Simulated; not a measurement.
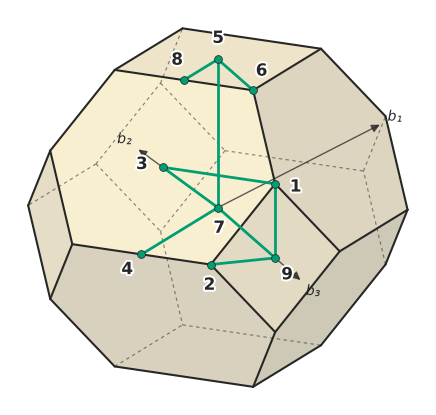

Crystal: GeSe2, the input geometry of an electronic-structure calculation (not necessarily at equilibrium). The first Brillouin zone of a body-centred tetragonal lattice (tI; extended symbol tI2) is drawn with its special points numbered. All values are computed from the atomic coordinates in the standard setting (tolerance 0.002 Å).

a = 5.937 Å, b = 5.937 Å, c = 9.571 Å, α = 90.00°, β = 90.00°, γ = 90.00°.

Labels and path follow the convention of Hinuma et al. (2017), as computed by seekpath; the arrows show the directions of the reciprocal primitive vectors b₁, b₂, b₃, in which coordinates are given.

Question: Which special point is each number?

Answer:
```csv
no.,label,coordinates
1,P,"(1/4, 1/4, 1/4)"
2,R,"(−0.192, 0.192, 1/2)"
3,N,"(0, 1/2, 0)"
4,S₀,"(−0.346, 0.346, 0.346)"
5,M,"(1/2, 1/2, −1/2)"
6,G,"(1/2, 1/2, −0.192)"
7,Γ,"(0, 0, 0)"
8,S,"(0.346, 0.654, −0.346)"
9,X,"(0, 0, 1/2)"
```

Run time: the PBE single point behind this (18 atoms in its input) took 4.4 s of wall time on 4 threads (processor not recorded). Launch command: `dft run input.yaml --threads 4 --pin off --max-ram 5120MiB --backend cpu --events-out ev --progress --plain --runs-dir out`. The program was a development build.
